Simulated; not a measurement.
**Nudged elastic band, with input and output: Sr8Se4S3 (charge +2) (part 2 of 2)**

Sr8Se4S3 (defect cell, 15 atoms in the cell, total charge +2); DFT PBEsol, scalar-relativistic, plane waves, PAW, no spin polarisation; cutoff 420 eV, 3×3×4 k-mesh, Gaussian smearing of 0.05 eV. The structure derives from a Materials Project entry. It belongs to a series of runs on one base structure; here: band between the two ends.

Geometry of the input (Å; fractional positions):
```
4.2992  -7.4465  0.0000
8.5985  0.0000  0.0000
4.2992  -2.4822  7.0283
Sr 0.2527  0.7527  0.7418
Sr 0.7405  0.7657  0.7533
Sr 0.2657  0.2405  0.7533
Sr 0.7405  0.2405  0.7533
Sr 0.7473  0.2473  0.2582
Sr 0.2595  0.2343  0.2467
Sr 0.7343  0.7595  0.2467
Sr 0.2595  0.7595  0.2467
Se 0.5000  0.0000  0.0000
Se 0.0000  0.0000  0.0000
Se 0.5000  0.5000  0.0000
Se 0.0000  0.5000  0.0000
S  0.5000  0.5000  0.5000
S  -0.0000  -0.0000  0.5000
S  0.5000  -0.0000  0.5000
```

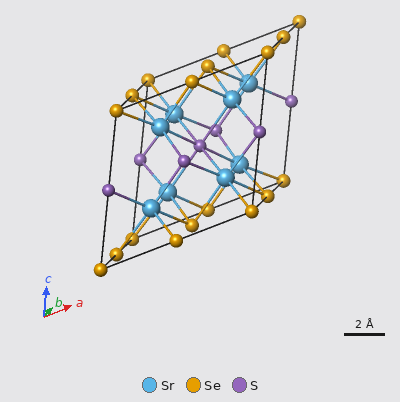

**Figure 1.** The input geometry (ball-and-stick view of the cell of the calculation, seen slightly off an axis).

### Output, continued
```
--- Forces (eV/Å), atoms counted from 1 ---
  atom   1  Sr    -0.01458114     0.01978698     0.00130337
  atom   2  Sr     0.00986399    -0.02249865     0.00132588
  atom   3  Sr    -0.00824537    -0.00474644    -0.02744617
  atom   4  Sr    -0.00428968    -0.00246696     0.00531441
  atom   5  Sr    -0.00984386     0.02252340    -0.00130553
  atom   6  Sr     0.01454967    -0.01979206    -0.00132389
  atom   7  Sr     0.00428238     0.00247974    -0.00531436
  atom   8  Sr     0.00823444     0.00476529     0.02744632
  atom   9  Se     0.02470949    -0.04279636    -0.00000094
  atom  10  Se    -0.02472214     0.04281828     0.00000084
  atom  11  Se     0.01485470     0.00857881     0.01437340
  atom  12  Se    -0.01485558    -0.00857725    -0.01437343
  atom  13  S      0.00004498    -0.00007785    -0.00000002
  atom  14  S     -0.02284259    -0.01318808    -0.00195603
  atom  15  S      0.02284039     0.01319185     0.00195597
  max |Σ_I F_I| component: 6.96e-7 eV/Å
--- Band table (eV; the first three rows and the last of 19) ---
  k-point 0: bands = ["-39.5385", "-39.5385", "-39.5342", "-39.5342", "-39.5325", "-39.5323", "-39.5238", "-39.5238", "-39.5218", "-39.5216", "-39.1803", "-39.1803", "-39.1767", "-39.1766", "-39.1730", "-39.1730", "-39.1655", "-39.1655", "-39.1619", "-39.1618", "-27.7158", "-27.7096", "-27.4484", "-27.4434", "-27.4379", "-27.4330", "-27.1110", "-27.0619", "-10.0751", "-9.9990", "-9.8925", "-9.8781", "-9.8454", "-9.8408", "-9.7887", "-9.6237", "-9.5826", "-9.5804", "-9.5648", "-9.5567", "-9.5479", "-9.5324", "-9.5042", "-9.4423", "-9.4300", "-9.4091", "-9.3828", "-9.3340", "-9.2307", "-9.1731", "-9.1261", "-9.1195", "-4.9605", "-4.6515", "-4.5465", "-4.3893", "-3.9714", "-3.9273", "-3.8235", "3.5895", "3.7530", "3.8301", "3.8436", "4.6040", "4.7439", "4.8705", "4.8962", "5.0896", "5.1250", "5.1869", "5.2160", "5.3245", "5.3531", "5.3593", "5.4503", "5.5209", "5.8659", "5.9612", "6.0369", "6.2744", "7.7241", "8.6343", "8.9596", "9.0637", "9.7102", "10.2442", "10.2877", "10.3210", "10.3973", "10.4450", "11.0926", "11.1556", "11.2473", "11.2763", "11.3027", "11.4411"]
  k-point 1: bands = ["-39.5385", "-39.5385", "-39.5342", "-39.5342", "-39.5325", "-39.5323", "-39.5238", "-39.5238", "-39.5218", "-39.5216", "-39.1803", "-39.1803", "-39.1767", "-39.1766", "-39.1730", "-39.1730", "-39.1655", "-39.1655", "-39.1619", "-39.1618", "-27.7149", "-27.7104", "-27.4477", "-27.4441", "-27.4372", "-27.4337", "-27.1107", "-27.0622", "-10.0503", "-9.9903", "-9.8937", "-9.8716", "-9.8508", "-9.8216", "-9.7405", "-9.6158", "-9.5991", "-9.5794", "-9.5625", "-9.5598", "-9.5546", "-9.5243", "-9.5167", "-9.4641", "-9.4294", "-9.4220", "-9.3858", "-9.3417", "-9.2315", "-9.1804", "-9.1758", "-9.1302", "-4.9070", "-4.6495", "-4.4881", "-4.3495", "-4.0281", "-4.0013", "-3.8084", "3.7899", "3.8133", "3.9025", "4.0492", "4.5406", "4.6772", "4.8853", "4.9120", "4.9256", "4.9996", "5.0965", "5.1034", "5.2536", "5.2894", "5.4765", "5.4797", "5.5488", "5.6948", "5.8508", "5.9400", "6.0905", "8.0699", "8.8500", "8.9601", "9.2540", "9.5585", "10.1193", "10.2527", "10.3815", "10.5662", "10.5711", "10.7351", "10.9385", "11.0233", "11.0635", "11.6449", "11.6524"]
  k-point 2: bands = ["-39.5385", "-39.5385", "-39.5342", "-39.5342", "-39.5325", "-39.5323", "-39.5238", "-39.5238", "-39.5218", "-39.5216", "-39.1803", "-39.1803", "-39.1767", "-39.1766", "-39.1730", "-39.1730", "-39.1655", "-39.1655", "-39.1619", "-39.1618", "-27.7136", "-27.7117", "-27.4466", "-27.4453", "-27.4360", "-27.4349", "-27.1104", "-27.0626", "-10.0173", "-9.9807", "-9.8996", "-9.8958", "-9.8171", "-9.8073", "-9.6663", "-9.6287", "-9.6022", "-9.5824", "-9.5784", "-9.5629", "-9.5589", "-9.5263", "-9.5050", "-9.4858", "-9.4629", "-9.4096", "-9.3951", "-9.3493", "-9.2372", "-9.2324", "-9.1871", "-9.1353", "-4.8541", "-4.6474", "-4.3640", "-4.3258", "-4.1356", "-4.0724", "-3.7942", "3.8992", "4.0808", "4.1787", "4.2780", "4.3945", "4.4613", "4.7304", "4.7996", "4.8669", "4.8894", "4.9697", "5.1592", "5.1769", "5.3286", "5.3768", "5.4484", "5.4676", "5.6122", "5.8176", "5.8247", "6.0852", "8.3502", "9.0115", "9.0791", "9.4780", "9.5795", "9.9562", "10.1486", "10.2401", "10.2491", "10.5227", "10.8182", "10.9133", "11.0196", "11.2472", "11.3832", "11.5629"]
  k-point 18: bands = ["-39.5385", "-39.5385", "-39.5342", "-39.5342", "-39.5324", "-39.5323", "-39.5238", "-39.5238", "-39.5218", "-39.5216", "-39.1803", "-39.1803", "-39.1767", "-39.1766", "-39.1730", "-39.1730", "-39.1655", "-39.1655", "-39.1618", "-39.1618", "-27.7155", "-27.7097", "-27.4470", "-27.4445", "-27.4369", "-27.4344", "-27.1110", "-27.0619", "-10.0562", "-9.9682", "-9.8832", "-9.8475", "-9.8012", "-9.7822", "-9.7535", "-9.6322", "-9.6102", "-9.5933", "-9.5826", "-9.5652", "-9.5591", "-9.5445", "-9.5402", "-9.4437", "-9.4329", "-9.4240", "-9.4148", "-9.3760", "-9.2393", "-9.1927", "-9.1396", "-9.1277", "-4.8142", "-4.7112", "-4.3650", "-4.3294", "-4.1186", "-4.0643", "-3.8340", "4.1204", "4.1727", "4.2442", "4.3834", "4.3978", "4.4584", "4.5814", "4.6514", "4.7166", "5.0160", "5.0849", "5.1667", "5.1944", "5.2550", "5.3396", "5.4414", "5.4784", "5.6189", "5.7629", "5.8287", "5.9425", "8.4290", "8.9969", "9.3878", "9.5886", "9.7685", "9.9059", "10.0334", "10.3284", "10.3905", "10.5066", "10.8692", "10.9835", "11.0061", "11.1949", "11.2036", "11.3634"]
this run last wrote the band of iteration 5 to [file]
--- NEB band (7 images, 5 band iterations, 230 SCF iterations) ---
  forward barrier  = 1.715349 eV
  backward barrier = 1.715349 eV
  lagrangian_above_aufbau_ev (what the smearing adds, to first order; not taken off the barriers): saddle image -0.000000 eV, end points -0.000000 and -0.000000 eV
  climbing image's point = of an order that was not read
  energies are F+E_penalty+E_count in eV, relative to image 0
  image     s (Å)  Δ vs image 0  max|band force component| (eV/Å)
      0    0.0000      0.000000                                 —
      1    0.8056      0.397187                          2.616e-2
      2    1.6110      1.268381                          3.683e-2
  *   3    2.4164      1.715349                          4.281e-2
      4    3.2218      1.268459                          3.684e-2
      5    4.0273      0.397225                          2.619e-2
      6    4.8329     -0.000000                                 —
  climbing-image geometry (image 3):
  cell:  # Å, volume = 450.0090 Å³
    - [4.2992363158, -7.4464957328, 0.0]
    - [8.5984726317, 0.0, 0.0]
    - [4.2992363158, -2.4821652443, 7.0282620172]
  atoms:
    - { symbol: Sr, position: [0.23357162953837995, 0.7459450271194693, 0.735465561267152] }
    - { symbol: Sr, position: [0.7850170170802193, 0.7459465447852536, 0.7354649140235815] }
    - { symbol: Sr, position: [0.2540583282611162, 0.19184121970353474, 0.800039612263908] }
    - { symbol: Sr, position: [0.7545100018813604, 0.24264568560636807, 0.7483341367154845] }
    - { symbol: Sr, position: [0.7149818855059324, 0.25405401790740345, 0.26453560445361246] }
    - { symbol: Sr, position: [0.26642835416822513, 0.25405440246306554, 0.2645339264547457] }
    - { symbol: Sr, position: [0.745487615675585, 0.7573543187887875, 0.2516658591112221] }
    - { symbol: Sr, position: [0.24594049383173439, 0.8081587826368966, 0.19996038182976056] }
    - { symbol: Se, position: [0.525457030949719, 8.052797674608732e-7, -1.3743512705912472e-6] }
    - { symbol: Se, position: [-0.0254585754219046, -8.012197007533226e-7, 1.3714687348309184e-6] }
    - { symbol: Se, position: [0.5104763040243343, 0.5173161819085788, -0.03826787473367397] }
    - { symbol: Se, position: [-0.010476721817913624, 0.4826838168232319, 0.038267879000595625] }
    - { symbol: S, position: [0.2500071407702276, 0.5000000014991166, 0.4999999987330165] }
    - { symbol: S, position: [-0.00921054604718427, 0.03342781776469761, 0.4849938140501165] }
    - { symbol: S, position: [0.50921004160017, -0.03342782106647002, 0.5150061897130145] }
```

### The last band as extended XYZ (Å, eV, eV/Å)
```
15
Lattice="4.2992 -7.4465 0.0000 8.5985 0.0000 0.0000 4.2992 -2.4822 7.0283" Properties=species:S:1:pos:R:3:forces:R:3 image=0 energy=-52334.07148
Sr   10.7481   -3.7232    5.2134    0.0000   0.0000   0.0096
Sr   13.0060   -7.3840    5.2942    0.0021   0.0012   0.0028
Sr    6.4489   -3.8483    5.2942    0.0000  -0.0024   0.0028
Sr    8.4902   -7.3840    5.2942   -0.0021   0.0012   0.0028
Sr    6.4489   -6.2054    1.8149    0.0000   0.0000  -0.0096
Sr    4.1910   -2.5447    1.7341   -0.0021  -0.0012  -0.0028
Sr   10.7481   -6.0804    1.7341    0.0000   0.0024  -0.0028
Sr    8.7068   -2.5447    1.7341    0.0021  -0.0012  -0.0028
Se    2.1496   -3.7232    0.0000    0.0000   0.0000   0.0000
Se    0.0000    0.0000    0.0000    0.0000   0.0000   0.0000
Se    6.4489   -3.7232    0.0000    0.0000   0.0000   0.0000
Se    4.2992    0.0000    0.0000    0.0000   0.0000   0.0000
S     8.5985   -4.9643    3.5141    0.0000   0.0000   0.0000
S     2.1496   -1.2411    3.5141    0.0000   0.0000   0.0000
S     4.2992   -4.9643    3.5141    0.0000   0.0000   0.0000
15
Lattice="4.2992 -7.4465 0.0000 8.5985 0.0000 0.0000 4.2992 -2.4822 7.0283" Properties=species:S:1:pos:R:3:forces:R:3 image=1 energy=-52333.67429
Sr   10.6595   -3.6603    5.1838    0.0513  -0.0125   0.0291
Sr   13.0526   -7.5354    5.2719   -0.0040   0.1688   0.0533
Sr    6.3116   -3.8181    5.4436    0.0792   0.0798  -0.1519
Sr    8.5008   -7.3413    5.2349   -0.0616   0.1455  -0.0273
Sr    6.4386   -6.0972    1.8445   -0.0149  -0.0507  -0.0291
Sr    4.2988   -2.6607    1.7563   -0.1442   0.0879  -0.0533
Sr   10.7059   -6.0682    1.7933   -0.0952   0.1261   0.0273
Sr    8.7492   -2.4107    1.5847   -0.1087  -0.0287   0.1519
Se    2.1909   -3.7948    0.0000   -0.0739   0.1281   0.0000
Se   -0.0894    0.1549    0.0000    0.0064  -0.0111   0.0000
Se    6.4936   -3.7403   -0.1578   -0.0192   0.0168   0.0755
Se    4.2916   -0.0473    0.1578   -0.0050   0.0251  -0.0755
S     8.2907   -4.4312    3.5141    0.4266  -0.7388   0.0000
S     2.2660   -1.2100    3.4417   -0.0754  -0.0010   0.0285
S     4.2141   -5.0496    3.5866    0.0386   0.0648  -0.0285
15
Lattice="4.2992 -7.4465 0.0000 8.5985 0.0000 0.0000 4.2992 -2.4822 7.0283" Properties=species:S:1:pos:R:3:forces:R:3 image=2 energy=-52332.80310
Sr   10.5853   -3.6128    5.1547   -0.0581  -0.0129  -0.0293
Sr   13.0163   -7.6201    5.2233    0.0425   0.1387   0.0782
Sr    6.2127   -3.8389    5.5649    0.0161   0.0806  -0.0911
Sr    8.5252   -7.4175    5.2516   -0.0941   0.1226   0.0069
Sr    6.4346   -6.0092    1.8736    0.0402   0.0438   0.0293
Sr    4.3903   -2.6716    1.8049   -0.1413   0.0325  -0.0782
Sr   10.7596   -6.1274    1.7767   -0.0591   0.1428  -0.0069
Sr    8.8167   -2.3354    1.4634   -0.0779   0.0263   0.0911
Se    2.2302   -3.8627    0.0000   -0.0476   0.0824   0.0000
Se   -0.1135    0.1967    0.0000   -0.0485   0.0840   0.0000
Se    6.4892   -3.7267   -0.2413    0.0042   0.0135   0.0443
Se    4.2821   -0.0367    0.2413   -0.0138   0.0032  -0.0443
S     7.9204   -3.7899    3.5141    0.4606  -0.7978   0.0000
S     2.3160   -1.1664    3.4218   -0.0322   0.0082  -0.0062
S     4.1514   -5.0711    3.6064    0.0090   0.0320   0.0062
15
Lattice="4.2992 -7.4465 0.0000 8.5985 0.0000 0.0000 4.2992 -2.4822 7.0283" Properties=species:S:1:pos:R:3:forces:R:3 image=3 energy=-52332.35613
Sr   10.5801   -3.5648    5.1690   -0.0146   0.0198   0.0013
Sr   12.9509   -7.6712    5.1690    0.0099  -0.0225   0.0013
Sr    6.1814   -3.8777    5.6229   -0.0082  -0.0047  -0.0274
Sr    8.5475   -7.4759    5.2595   -0.0043  -0.0025   0.0053
Sr    6.3957   -5.9807    1.8592   -0.0098   0.0225  -0.0013
Sr    4.4672   -2.6406    1.8592    0.0146  -0.0198  -0.0013
Sr   10.7991   -6.1759    1.7688    0.0043   0.0025  -0.0053
Sr    8.8660   -2.3277    1.4054    0.0082   0.0048   0.0274
Se    2.2591   -3.9128    0.0000    0.0247  -0.0428   0.0000
Se   -0.1095    0.1896    0.0000   -0.0247   0.0428   0.0000
Se    6.4783   -3.7063   -0.2690    0.0149   0.0086   0.0144
Se    4.2698   -0.0170    0.2690   -0.0149  -0.0086  -0.0144
S     7.5237   -3.1028    3.5141    0.0000  -0.0001   0.0000
S     2.3329   -1.1352    3.4087   -0.0228  -0.0132  -0.0020
S     4.1159   -5.0702    3.6196    0.0228   0.0132   0.0020
15
Lattice="4.2992 -7.4465 0.0000 8.5985 0.0000 0.0000 4.2992 -2.4822 7.0283" Properties=species:S:1:pos:R:3:forces:R:3 image=4 energy=-52332.80302
Sr   10.6570   -3.5338    5.2233    0.1413  -0.0325   0.0782
Sr   12.9120   -7.6428    5.1546   -0.0402  -0.0438  -0.0293
Sr    6.2306   -3.8700    5.5649    0.0779  -0.0263  -0.0912
Sr    8.5869   -7.5245    5.2516    0.0591  -0.1428   0.0070
Sr    6.3303   -6.0318    1.8049   -0.0425  -0.1386  -0.0782
Sr    4.4621   -2.5926    1.8736    0.0580   0.0129   0.0293
Sr   10.8214   -6.2344    1.7767    0.0941  -0.1226  -0.0070
Sr    8.8347   -2.3665    1.4633   -0.0162  -0.0806   0.0912
Se    2.2632   -3.9199    0.0000    0.0486  -0.0841   0.0000
Se   -0.0805    0.1395    0.0000    0.0476  -0.0824   0.0000
Se    6.4660   -3.6865   -0.2412    0.0137  -0.0032   0.0442
Se    4.2589    0.0035    0.2412   -0.0041  -0.0135  -0.0442
S     7.1269   -2.4156    3.5141   -0.4605   0.7977   0.0000
S     2.2975   -1.1343    3.4218   -0.0090  -0.0320  -0.0062
S     4.1329   -5.0390    3.6065    0.0322  -0.0082   0.0062
15
Lattice="4.2992 -7.4465 0.0000 8.5985 0.0000 0.0000 4.2992 -2.4822 7.0283" Properties=species:S:1:pos:R:3:forces:R:3 image=5 energy=-52333.67425
Sr   10.7486   -3.5447    5.2719    0.1442  -0.0879   0.0533
Sr   12.9079   -7.5547    5.1838    0.0149   0.0507   0.0291
Sr    6.2981   -3.7947    5.4436    0.1087   0.0287  -0.1520
Sr    8.6407   -7.5837    5.2349    0.0952  -0.1261  -0.0273
Sr    6.2940   -6.1165    1.7563    0.0040  -0.1688  -0.0533
Sr    4.3878   -2.5451    1.8444   -0.0514   0.0125  -0.0291
Sr   10.8458   -6.3106    1.7933    0.0616  -0.1455   0.0273
Sr    8.7357   -2.3874    1.5847   -0.0792  -0.0798   0.1520
Se    2.2390   -3.8781    0.0000   -0.0064   0.0111   0.0000
Se   -0.0413    0.0715    0.0000    0.0739  -0.1281   0.0000
Se    6.4565   -3.6759   -0.1578    0.0050  -0.0251   0.0755
Se    4.2544    0.0171    0.1578    0.0192  -0.0168  -0.0755
S     6.7566   -1.7742    3.5141   -0.4266   0.7388   0.0000
S     2.2347   -1.1558    3.4417   -0.0386  -0.0648   0.0285
S     4.1828   -4.9954    3.5866    0.0755   0.0010  -0.0285
15
Lattice="4.2992 -7.4465 0.0000 8.5985 0.0000 0.0000 4.2992 -2.4822 7.0283" Properties=species:S:1:pos:R:3:forces:R:3 image=6 energy=-52334.07148
Sr   10.8564   -3.6607    5.2942    0.0021   0.0012   0.0028
Sr   12.8977   -7.4465    5.2134    0.0000   0.0000   0.0096
Sr    6.3406   -3.6607    5.2942   -0.0021   0.0012   0.0028
Sr    8.5985   -7.5715    5.2942    0.0000  -0.0024   0.0028
Sr    6.3406   -6.2679    1.7341   -0.0021  -0.0012  -0.0028
Sr    4.2992   -2.4822    1.8149    0.0000   0.0000  -0.0096
Sr   10.8564   -6.2679    1.7341    0.0021  -0.0012  -0.0028
Sr    8.5985   -2.3571    1.7341    0.0000   0.0024  -0.0028
Se    2.1496   -3.7232    0.0000    0.0000   0.0000   0.0000
Se    0.0000    0.0000    0.0000    0.0000   0.0000   0.0000
Se    6.4489   -3.7232    0.0000    0.0000   0.0000   0.0000
Se    4.2992    0.0000    0.0000    0.0000   0.0000   0.0000
S     6.4489   -1.2411    3.5141    0.0000   0.0000   0.0000
S     2.1496   -1.2411    3.5141    0.0000   0.0000   0.0000
S     4.2992   -4.9643    3.5141    0.0000   0.0000   0.0000
```

Timing: the PBEsol path search behind this (15 atoms in its input) needed 14 min (wall time) on 4 threads of Arm Neoverse V2, with a peak memory of 3.9 GiB. Command: `dft run input.yaml --threads 4 --pin off --max-ram 9216MiB --backend cpu --events-out ev --progress --plain --runs-dir out`. The host was shared, and the program was a development build.
